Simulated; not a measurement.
## Ni₂Si: a failed or faulty run and its cure

System: Ni₂Si (P6₃/mmc, 6 atoms in the cell).
Method of the first run: DFT, PBEsol, plane waves, PAW, no spin polarisation.

The structure derives from an entry of the Crystallography Open Database. Some settings of this run were made unusual or wrong on purpose. Text and figures count atoms from 1; the logs count them from 0 in places.

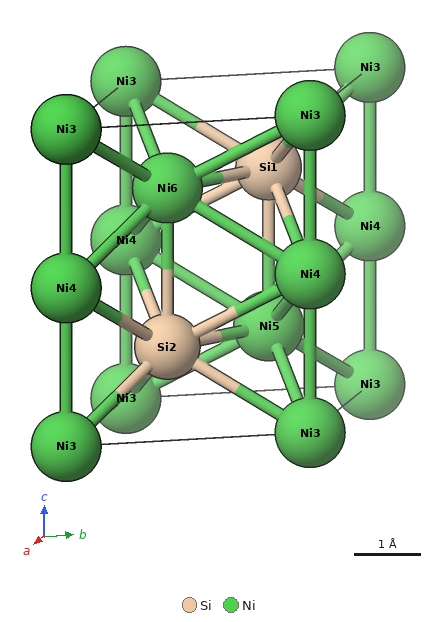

The structure as given in the input (ball-and-stick view of the cell of the calculation, seen slightly off an axis; atoms are numbered from 1 in the order of the input). Near neighbours in the crystal (not all of them lie inside the picture): Si has 11 Ni at 2.23 to 2.55 Å; Ni has 8 Ni at 2.46 to 2.55 Å and 6 Si at 2.55 Å; Ni has 6 Ni at 2.55 Å and 5 Si at 2.23 to 2.46 Å.

Input file, the first run:
```yaml
crystal:
  lattice:
    - [3.8684636537, 0.0, 0.0]
    - [-1.9342318269, 3.3501877978, 0.0]
    - [0.0, 0.0, 4.9169852589]
  atoms:
    - { symbol: Si, position: [0.3333333333, 0.6666666667, 0.75] }
    - { symbol: Si, position: [0.6666666667, 0.3333333333, 0.25] }
    - { symbol: Ni, position: [0.0, 0.0, 0.0] }
    - { symbol: Ni, position: [0.0, 0.0, 0.5] }
    - { symbol: Ni, position: [0.3333333333, 0.6666666667, 0.25] }
    - { symbol: Ni, position: [0.6666666667, 0.3333333333, 0.75] }
basis:
  ecutwfc: 420
kpoints:
  mp_grid: { grid: [1, 1, 1] }
hamiltonian:
  xc: pbesol
scf:
  occupations: { method: gaussian, width: 0.15 }
  max_iter: 100
output:
  forces: true
  eigenvalues: true
  stress: true
```

Launched with:
```bash
dft run input.yaml --threads 1 --pin off --max-ram 2560MiB --backend cpu --events-out ev --progress --plain --runs-dir out
```

Hardware: 1 thread of Arm Neoverse V2, 24 GiB of memory available, shared host.

Output, shortened to warnings, some set-up lines, iterations and results (the first run):
```
Basis set: ecut = 420 eV, 1253 PW (Γ), exchange–correlation on 54×54×72 points (8 copies of the dense FFT grid, shifted against one another)
Symmetry: 24 space group operations
k-points: 1
Initial density: superposition of atomic densities (neutral atoms: chi_scale 0, normalization atom), corrected by the library's trained network
[...]
SCF iter   1: F=—  HF=-24454.276509 eV  |F-HF|=—  |Δ(HF+E_count)|=         —  Δρ=9.86e-2  dr2=3.40e0  ethr=1.77e-3  ⟨swp⟩=6.0  Hψ=171  notcnv=0
SCF iter   2: F=—  HF=-24453.687870 eV  |F-HF|=—  |Δ(HF+E_count)|=   5.89e-1  Δρ=4.38e-2  dr2=7.62e-1  ethr=1.77e-3  ⟨swp⟩=3.0  Hψ=75  notcnv=0
SCF iter   3: F=—  HF=-24453.460253 eV  |F-HF|=—  |Δ(HF+E_count)|=   2.28e-1  Δρ=2.02e-2  dr2=2.11e-1  ethr=9.53e-4  ⟨swp⟩=2.0  Hψ=79  notcnv=0
SCF iter   4: F=—  HF=-24453.418935 eV  |F-HF|=—  |Δ(HF+E_count)|=   4.13e-2  Δρ=3.99e-3  dr2=7.65e-3  ethr=2.63e-4  ⟨swp⟩=2.0  Hψ=57  notcnv=0
SCF iter   5: F=—  HF=-24453.418705 eV  |F-HF|=—  |Δ(HF+E_count)|=   2.30e-4  Δρ=3.11e-3  dr2=3.40e-3  ethr=9.56e-6  ⟨swp⟩=2.0  Hψ=89  notcnv=0
SCF iter   6: F=—  HF=-24453.418057 eV  |F-HF|=—  |Δ(HF+E_count)|=   6.48e-4  Δρ=7.95e-4  dr2=2.50e-4  ethr=4.25e-6  ⟨swp⟩=2.0  Hψ=63  notcnv=0
SCF iter   7: F=—  HF=-24453.418027 eV  |F-HF|=—  |Δ(HF+E_count)|=   2.99e-5  Δρ=2.61e-4  dr2=1.53e-5  ethr=3.12e-7  ⟨swp⟩=3.0  Hψ=99  notcnv=0
SCF iter   8: F=—  HF=-24453.418064 eV  |F-HF|=—  |Δ(HF+E_count)|=   3.66e-5  Δρ=1.42e-4  dr2=9.62e-6  ethr=1.91e-8  ⟨swp⟩=2.0  Hψ=62  notcnv=0
SCF iter   9: F=—  HF=-24453.418062 eV  |F-HF|=—  |Δ(HF+E_count)|=   1.43e-6  Δρ=2.61e-5  dr2=2.58e-7  ethr=1.20e-8  ⟨swp⟩=2.0  Hψ=52  notcnv=0
SCF iter  10: F=-24453.418062 eV  HF=-24453.418062 eV  |F-HF|=5.03e-8  |Δ(HF+E_count)|=   1.29e-8  Δρ=1.11e-5  dr2=5.41e-8  ethr=1.25e-10  ⟨swp⟩=5.0  Hψ=189  notcnv=0
SCF 1 converged in 10 iterations: F = -24453.418062 eV  dr2 = 5.41e-8
SCF converged after 10 iterations
Free energy (F): -24453.418062 eV
Harris-Foulkes:  -24453.418062 eV  (|F-HF|=5.03e-8)
Internal energy: -24453.193698 eV  (E = F + TS)
E sigma→0 (E₀):  -24453.305880 eV
Entropy (-TS):   -0.224364 eV (-37.394 meV/atom)
Fermi energy:    20.383249 eV
--- Per-component energies (eV) ---
  E_band       = -1045.641342
  E_kinetic    = 1251.707998
  E_local      = -15851.614782  (includes V_loc(G=0)·N_el)
  E_nonlocal   = 2625.124285
  E_hartree    = 6807.857098
  E_xc         = -453.489309
  E_vxc        = -539.372910  (∫ρ·V_xc dr)
  E_paw        = -7403.966958  (= ΣΔE_a)
  E_vpaw       = -2147.234790  (= ΣTr[D̂ρ^β])
  E_aug_tail   = 0.001928  (compensation charges beyond the density's cutoff)
  E_ewald      = -11429.666236
  E_core_change = 0.852277  (= ΣΔE_core)
  E_smearing   = -0.224364  (= −TS)
  E_closure    = -0.000000  (closes the sum)
  Σ components = -24453.418062   (vs F -24453.418062, Δ=0.00e0)
--- Forces (eV/Å), atoms counted from 1 ---
  atom   1  Si     0.00000000    -0.00000000     0.00000000
  atom   2  Si    -0.00000000     0.00000000     0.00000000
  atom   3  Ni    -0.00000000    -0.00000000     0.00000000
  atom   4  Ni    -0.00000000     0.00000000    -0.00000000
  atom   5  Ni     0.00000000    -0.00000000     0.00000000
  atom   6  Ni    -0.00000000     0.00000000     0.00000000
  max |Σ_I F_I| component: 2.11e-25 eV/Å
--- Stress (GPa, compression-positive) ---
       24.919704       0.000000       0.000000
       -0.000000      24.919704       0.000000
        0.000000       0.000000      12.529598
  P = ⅓ Tr σ = 20.7897 GPa (207.897 kbar)
```

**What went wrong, and how is the input to be mended?**

The input was spoiled on purpose: one k-point for a small cell (`kpoints.mp_grid.grid`). One point cannot sample the zone of a small cell. The run converged all the same; its numbers are those of the faulty input and shouldn't be used.

A run of the same system that converges differs from this input as follows (lines with − go, lines with + come):
```diff
-  mp_grid: { grid: [1, 1, 1] }
+  mp_grid: { grid: [18, 18, 12] }
-  max_iter: 100
```

Output, shortened to warnings, some set-up lines, iterations and results (the second run):
```
Basis set: ecut = 420 eV, 1253 PW (Γ), exchange–correlation on 54×54×72 points (8 copies of the dense FFT grid, shifted against one another)
Symmetry: 24 space group operations
k-points: 259 of 3888
Initial density: superposition of atomic densities (neutral atoms: chi_scale 0, normalization atom), corrected by the library's trained network
[...]
SCF iter   1: F=—  HF=-24466.392819 eV  |F-HF|=—  |Δ(HF+E_count)|=         —  Δρ=2.10e-2  dr2=1.48e-1  ethr=1.77e-3  ⟨swp⟩=5.8  Hψ=45236  notcnv=0
SCF iter   2: F=—  HF=-24466.369030 eV  |F-HF|=—  |Δ(HF+E_count)|=   2.38e-2  Δρ=4.75e-3  dr2=8.23e-3  ethr=1.86e-4  ⟨swp⟩=2.4  Hψ=22380  notcnv=0  defer=512
SCF iter   3: F=—  HF=-24466.367741 eV  |F-HF|=—  |Δ(HF+E_count)|=   1.29e-3  Δρ=1.60e-3  dr2=1.13e-3  ethr=1.03e-5  ⟨swp⟩=1.6  Hψ=13108  notcnv=0  defer=512
SCF iter   4: F=—  HF=-24466.367435 eV  |F-HF|=—  |Δ(HF+E_count)|=   3.06e-4  Δρ=3.95e-4  dr2=8.94e-5  ethr=1.42e-6  ⟨swp⟩=2.0  Hψ=17533  notcnv=0  defer=512
SCF iter   5: F=—  HF=-24466.367435 eV  |F-HF|=—  |Δ(HF+E_count)|=   5.88e-7  Δρ=1.09e-4  dr2=8.90e-6  ethr=1.12e-7  ⟨swp⟩=2.0  Hψ=15016  notcnv=0  defer=512
SCF iter   6: F=—  HF=-24466.367434 eV  |F-HF|=—  |Δ(HF+E_count)|=   1.73e-6  Δρ=2.93e-5  dr2=3.22e-7  ethr=1.11e-8  ⟨swp⟩=2.0  Hψ=17975  notcnv=0  defer=512
SCF iter   7: F=-24466.367433 eV  HF=-24466.367434 eV  |F-HF|=6.49e-8  |Δ(HF+E_count)|=   9.06e-8  Δρ=1.25e-5  dr2=6.35e-8  ethr=1.25e-10  ⟨swp⟩=9.0  Hψ=56375  notcnv=0
SCF 1 converged in 7 iterations: F = -24466.367433 eV  dr2 = 6.35e-8
SCF converged after 7 iterations
Free energy (F): -24466.367433 eV
Harris-Foulkes:  -24466.367434 eV  (|F-HF|=6.49e-8)
Internal energy: -24466.328149 eV  (E = F + TS)
E sigma→0 (E₀):  -24466.347791 eV
Entropy (-TS):   -0.039284 eV (-6.547 meV/atom)
Fermi energy:    17.650670 eV
--- Per-component energies (eV) ---
  E_band       = -1106.864800
  E_kinetic    = 1233.082148
  E_local      = -15776.669959  (includes V_loc(G=0)·N_el)
  E_nonlocal   = 2601.527567
  E_hartree    = 6744.897635
  E_xc         = -455.349927
  E_vxc        = -541.750312  (∫ρ·V_xc dr)
  E_paw        = -7385.003586  (= ΣΔE_a)
  E_vpaw       = -2112.850714  (= ΣTr[D̂ρ^β])
  E_aug_tail   = 0.001932  (compensation charges beyond the density's cutoff)
  E_ewald      = -11429.666236
  E_core_change = 0.852277  (= ΣΔE_core)
  E_smearing   = -0.039284  (= −TS)
  E_closure    = 0.000000  (closes the sum)
  Σ components = -24466.367433   (vs F -24466.367433, Δ=0.00e0)
--- Forces (eV/Å), atoms counted from 1 ---
  atom   1  Si     0.00000000    -0.00000000     0.00000000
  atom   2  Si    -0.00000000    -0.00000000     0.00000000
  atom   3  Ni    -0.00000000     0.00000000    -0.00000000
  atom   4  Ni    -0.00000000     0.00000000     0.00000000
  atom   5  Ni     0.00000000     0.00000000     0.00000000
  atom   6  Ni     0.00000000    -0.00000000     0.00000000
  max |Σ_I F_I| component: 2.78e-17 eV/Å
--- Stress (GPa, compression-positive) ---
        0.026560       0.000000       0.000000
        0.000000       0.026560       0.000000
        0.000000       0.000000       0.001036
  P = ⅓ Tr σ = 0.0181 GPa (0.181 kbar)
```

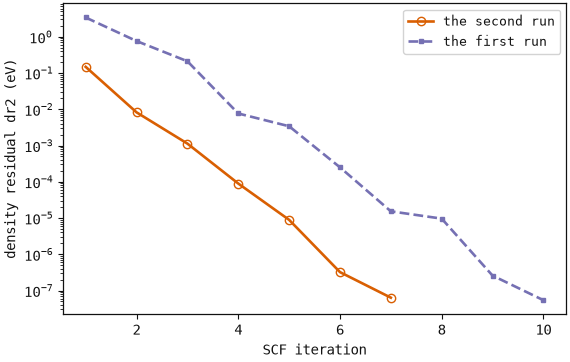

Convergence of the two runs: density residual dr2 against the SCF iteration. The second run takes 7 iterations in all, and the first run takes 10.

The two runs side by side:

```tsv
quantity	the first run	the second run
outcome	converged	converged
free energy per atom (eV)	−4075.5697	−4077.7279
energy per atom, smearing taken to zero (eV)	−4075.5510	−4077.7246
gap on the mesh (eV)	0.00	0.00
pressure (GPa)	20.79	0.02
largest force (eV/Å)	0.000	0.000
SCF iterations	10	7
irreducible k-points	1	259
plane waves at Γ	1253	1253
wall time (shared host)	0.66 s	33 s
```

The free energy of the second run is 2158.2 meV per atom lower, which comes mainly from the change of mesh; a solver setting shouldn't move a converged energy. The pressure goes from 20.79 to 0.02 GPa. The SCF takes 7 iterations against 10. The irreducible k-points go from 1 to 259.

Notes on the second run: The run has no spin polarisation, so a magnetic state may lie lower.
